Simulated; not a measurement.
**What a change does: single-point calculation on Ir**

System: Ir (Immm, 1 atom in the cell).
Method of run A: DFT PBE, scalar-relativistic, plane waves, PAW, no spin polarisation.

The structure derives from an entry of the Crystallography Open Database. Text and figures count atoms from 1; the logs count them from 0 in places.

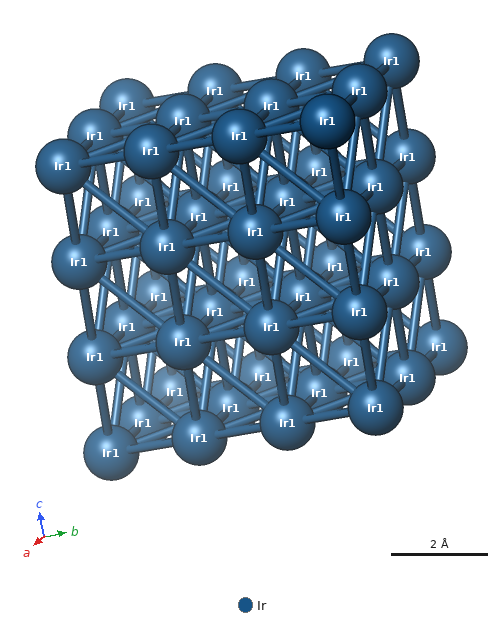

**Figure 1.** The input geometry (ball-and-stick view of the reduced cell, repeated 2 × 3 × 3, seen slightly off an axis; atoms are numbered from 1 in the order of the input). Near neighbours in the crystal (not all of them lie inside the picture): Ir has 12 Ir at 2.72 to 2.75 Å.

## Input file, run A
```yaml
crystal:
  lattice:
    - [0.0096766425, 1.935328493, 1.935328493]
    - [1.935328493, 0.0096766425, 1.935328493]
    - [1.9450051355, 1.9450051355, 0.0]
  atoms:
    - { symbol: Ir, position: [0.0, 0.0, 0.0] }
basis:
  ecutwfc: 420
kpoints:
  mp_grid: { grid: [26, 26, 26] }
hamiltonian:
  xc: pbe
scf:
  occupations: { method: gaussian, width: 0.15 }
output:
  forces: true
  stress: true
  eigenvalues: true
```

Command:
```bash
dft run input.yaml --threads 1 --pin off --max-ram 2560MiB --backend cpu --events-out ev --progress --plain --runs-dir out
```

Hardware: 1 thread of Intel Xeon @ 2.50GHz (Skylake/Cascade Lake), 32 GiB of memory available, shared host.

## Output, shortened to warnings, some set-up lines, iterations and results (run A)
```
Basis set: ecut = 420 eV, 283 PW (Γ), exchange–correlation on 40×40×40 points (8 copies of the dense FFT grid, shifted against one another)
Symmetry: 8 space group operations
k-points: 2471 of 17576
Initial density: superposition of atomic densities (neutral atoms: chi_scale 0, normalization atom), corrected by the library's trained network
[...]
SCF iter   1: F=—  HF=-11935.313790 eV  |F-HF|=—  |Δ(HF+E_count)|=         —  Δρ=3.92e-3  dr2=2.83e-4  ethr=1.77e-3  ⟨swp⟩=5.0  Hψ=155751  notcnv=0
SCF iter   2: F=—  HF=-11935.314499 eV  |F-HF|=—  |Δ(HF+E_count)|=   7.09e-4  Δρ=2.04e-3  dr2=8.27e-5  ethr=1.67e-6  ⟨swp⟩=2.6  Hψ=68430  notcnv=0
SCF iter   3: F=—  HF=-11935.314812 eV  |F-HF|=—  |Δ(HF+E_count)|=   3.13e-4  Δρ=4.28e-4  dr2=2.61e-5  ethr=4.86e-7  ⟨swp⟩=2.0  Hψ=42793  notcnv=0
SCF iter   4: F=—  HF=-11935.314804 eV  |F-HF|=—  |Δ(HF+E_count)|=   8.53e-6  Δρ=1.10e-4  dr2=1.46e-6  ethr=1.53e-7  ⟨swp⟩=2.4  Hψ=43635  notcnv=0
SCF iter   5: F=—  HF=-11935.314803 eV  |F-HF|=—  |Δ(HF+E_count)|=   4.44e-7  Δρ=3.36e-5  dr2=1.05e-7  ethr=8.59e-9  ⟨swp⟩=2.3  Hψ=40785  notcnv=0
SCF iter   6: F=-11935.314803 eV  HF=-11935.314803 eV  |F-HF|=1.51e-10  |Δ(HF+E_count)|=   2.40e-8  Δρ=1.44e-6  dr2=2.05e-10  ethr=5.88e-10  ⟨swp⟩=4.8  Hψ=100462  notcnv=0
SCF 1 converged in 6 iterations: F = -11935.314803 eV  dr2 = 2.05e-10
SCF converged after 6 iterations
Free energy (F): -11935.314803 eV
Harris-Foulkes:  -11935.314803 eV  (|F-HF|=1.51e-10)
Internal energy: -11935.305133 eV  (E = F + TS)
E sigma→0 (E₀):  -11935.309968 eV
Entropy (-TS):   -0.009670 eV (-9.670 meV/atom)
Fermi energy:    25.024854 eV
--- Per-component energies (eV) ---
  E_band       = -93.845515
  E_kinetic    = 622.427384
  E_local      = -1091.715694  (includes V_loc(G=0)·N_el)
  E_nonlocal   = 72.522331
  E_hartree    = 417.301977
  E_xc         = -267.838791
  E_vxc        = -299.925173  (∫ρ·V_xc dr)
  E_paw        = -9223.323402  (= ΣΔE_a)
  E_vpaw       = -231.758847  (= ΣTr[D̂ρ^β])
  E_aug_tail   = 0.000054  (compensation charges beyond the density's cutoff)
  E_ewald      = -2464.678992
  E_smearing   = -0.009670  (= −TS)
  E_closure    = 0.000000  (closes the sum)
  Σ components = -11935.314803   (vs F -11935.314803, Δ=0.00e0)
--- Forces (eV/Å), atoms counted from 1 ---
  atom   1  Ir     0.00000000     0.00000000     0.00000000
  max |Σ_I F_I| component: 0.00e0 eV/Å
--- Stress (GPa, compression-positive) ---
        0.091955      -2.594199      -0.000000
       -2.594199       0.091955      -0.000000
       -0.000000       0.000000       0.019280
  P = ⅓ Tr σ = 0.0677 GPa (0.677 kbar)
```

The input of run B differs as follows (lines with − go, lines with + come):
```diff
+  hubbard: { sites: [{ species: Ir, l: d, u_eff: 3.0 }], double_counting: amf }
+  mixing: { preconditioner: ldos }
```

Predict how the results change.

The total energies belong to different models, so their difference says nothing on which is more stable or more accurate. The pressure goes from 0.07 to 0.55 GPa. The number of SCF iterations is the same. On the same kind of shared host run B took about 2.6 times as long.

## Output, shortened to warnings, some set-up lines, iterations and results (run B)
```
Basis set: ecut = 420 eV, 283 PW (Γ), exchange–correlation on 40×40×40 points (8 copies of the dense FFT grid, shifted against one another)
Symmetry: 8 space group operations
k-points: 2471 of 17576
Initial density: superposition of atomic densities (chi_scale 0.1, normalization cell)
[...]
SCF iter   1: F=—  HF=-11935.393014 eV  |F-HF|=—  |Δ(HF+E_count)|=         —  Δρ=4.85e-2  dr2=2.46e-1  ethr=1.43e-3  ⟨swp⟩=1.0  Hψ=205794  notcnv=0
SCF iter   2: F=—  HF=-11935.347492 eV  |F-HF|=—  |Δ(HF+E_count)|=   4.55e-2  Δρ=1.78e-2  dr2=1.06e-2  ethr=1.43e-3  ⟨swp⟩=2.2  Hψ=53026  notcnv=0
SCF iter   3: F=—  HF=-11935.353125 eV  |F-HF|=—  |Δ(HF+E_count)|=   5.63e-3  Δρ=6.30e-3  dr2=1.12e-3  ethr=6.22e-5  ⟨swp⟩=1.1  Hψ=51150  notcnv=0
SCF iter   4: F=—  HF=-11935.353286 eV  |F-HF|=—  |Δ(HF+E_count)|=   1.60e-4  Δρ=1.30e-3  dr2=5.25e-5  ethr=6.61e-6  ⟨swp⟩=1.0  Hψ=31821  notcnv=0
SCF iter   5: F=—  HF=-11935.353292 eV  |F-HF|=—  |Δ(HF+E_count)|=   6.51e-6  Δρ=7.52e-5  dr2=2.25e-7  ethr=3.09e-7  ⟨swp⟩=1.0  Hψ=31432  notcnv=0
SCF iter   6: F=-11935.353293 eV  HF=-11935.353293 eV  |F-HF|=2.63e-8  |Δ(HF+E_count)|=   1.09e-6  Δρ=1.69e-5  dr2=1.26e-8  ethr=5.88e-10  ⟨swp⟩=5.6  Hψ=143196  notcnv=0
SCF 1 converged in 6 iterations: F = -11935.353293 eV  dr2 = 1.26e-8
SCF converged after 6 iterations
Free energy (F): -11935.353293 eV
Harris-Foulkes:  -11935.353293 eV  (|F-HF|=2.63e-8)
Internal energy: -11935.344850 eV  (E = F + TS)
E sigma→0 (E₀):  -11935.349072 eV
Entropy (-TS):   -0.008443 eV (-8.443 meV/atom)
Fermi energy:    25.004615 eV
--- Per-component energies (eV) ---
  E_band       = -94.011931
  E_kinetic    = 622.396217
  E_local      = -1091.602172  (includes V_loc(G=0)·N_el)
  E_nonlocal   = 72.530887
  E_hartree    = 417.234757
  E_xc         = -267.843922
  E_vxc        = -299.930700  (∫ρ·V_xc dr)
  E_hubbard    = -0.056219  (on-site DFT+U / exact-exchange correction)
  E_vhub       = -0.112520  (the Hubbard potential's part of the band-sum identity)
  E_paw        = -9223.325459  (= ΣΔE_a)
  E_vpaw       = -231.760009  (= ΣTr[D̂ρ^β])
  E_aug_tail   = 0.000054  (compensation charges beyond the density's cutoff)
  E_ewald      = -2464.678992
  E_smearing   = -0.008443  (= −TS)
  E_closure    = 0.000000  (closes the sum)
  Σ components = -11935.353293   (vs F -11935.353293, Δ=0.00e0)
DFT+U double counting: amf (around mean field; hamiltonian.hubbard.double_counting)
--- Forces (eV/Å), atoms counted from 1 ---
  atom   1  Ir     0.00000000     0.00000000    -0.00000000
  max |Σ_I F_I| component: 3.08e-33 eV/Å
--- Stress (GPa, compression-positive) ---
        0.571780      -2.570712      -0.000000
       -2.570712       0.571780      -0.000000
       -0.000000      -0.000000       0.492874
  P = ⅓ Tr σ = 0.5455 GPa (5.455 kbar)
Occupation matrices written to [file]
```

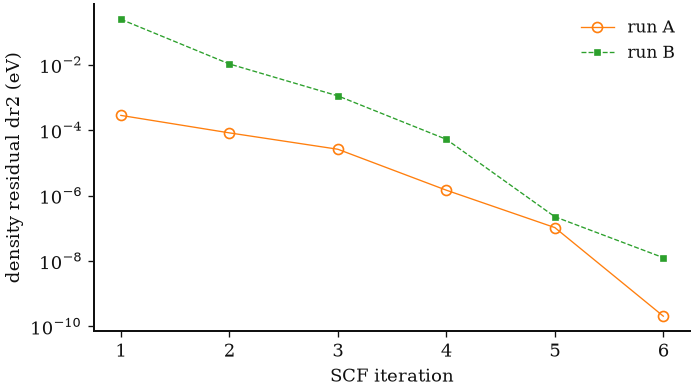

**Figure 2.** Convergence of the two runs: density residual dr2 against the SCF iteration. Run A takes 6 iterations in all, and run B takes 6.

## The two runs side by side

| quantity | run A | run B |
| --- | --- | --- |
| outcome | converged | converged |
| free energy per atom (eV) | −11935.3148 | −11935.3533 |
| energy per atom, smearing taken to zero (eV) | −11935.3100 | −11935.3491 |
| gap on the mesh (eV) | 0.00 | 0.00 |
| pressure (GPa) | 0.07 | 0.55 |
| largest force (eV/Å) | 0.000 | 0.000 |
| SCF iterations | 6 | 6 |
| irreducible k-points | 2471 | 2471 |
| plane waves at Γ | 283 | 283 |
| wall time (shared host) | 25 s | 64 s |

For both runs: Spin–orbit coupling is left out, which matters for Ir.
